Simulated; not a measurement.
System: YRh.

The calculation's input:

```
crystal:
  lattice:
    - [3.2988112171, 0.0, 0.0]
    - [0.0, 3.2988112171, 0.0]
    - [0.0, 0.0, 3.2988112171]
  atoms:
    - { symbol: "Y", position: [0.4364543812, 0.5, 0.5] }
    - { symbol: Rh, position: [0.0549006304, 0.0, 0.0] }
basis:
  ecutwfc: 420
kpoints:
  mp_grid: { grid: [14, 14, 14] }
hamiltonian:
  xc: pbesol
scf:
  occupations: { method: gaussian, width: 0.15 }
output:
  forces: true
  stress: true
  eigenvalues: true
  write_density: true
  write_potential: true
  elf: true
  volumetric_format: npy
```

Command:

```sh
dft run input.yaml --threads 1 --pin off --max-ram 2048MiB --backend cpu --events-out ev --progress --plain --runs-dir out
```

Below, planes, directions and counts refer to the conventional cell (a = 3.30 Å, b = 3.30 Å, c = 3.30 Å, α = 90.00°, β = 90.00°, γ = 90.00°).

Space group P4mm; changed on purpose from its base cell (mode 4 frozen in at -0.215 Å, equal normal strain along x, y and z -0.0250); not relaxed (largest force 2.0 eV/Å); computed pressure about 16 GPa in this cell; computed without spin polarisation.

All numbers below come from DFT PBEsol, scalar-relativistic, plane waves, PAW.

> Predict the valence pseudo-density and electron localisation function between the atoms.

Y–Rh (2.65 Å): ρ at the midpoint is about 0.36 e/Å³; the ELF is about 0.20 at the midpoint (no shared electron pair shows on this line).

> Does the calculation give a band gap?

It has no gap at the Fermi level at this level of theory.

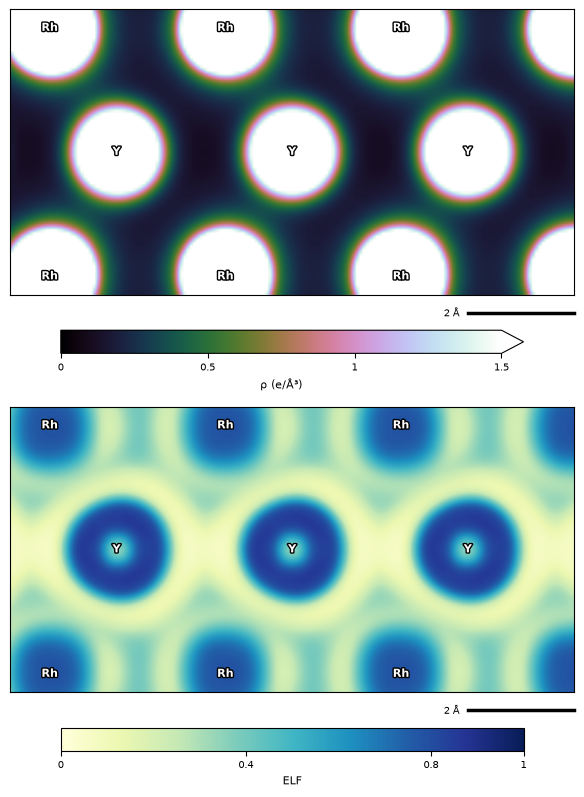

Computed valence pseudo-density and electron localisation function on the (11̄0) plane of the conventional cell, in this order. 

In a PAW calculation such maps are meaningful between the atoms, not at the nuclei.

Timing: the PBEsol single point behind this (2 atoms in its input) took 20 s (wall time) on one thread of Intel Xeon Platinum 8175M (Skylake/Cascade Lake), with a peak memory of 0.52 GiB. The host was shared, so the time is rough. The program was a development build.
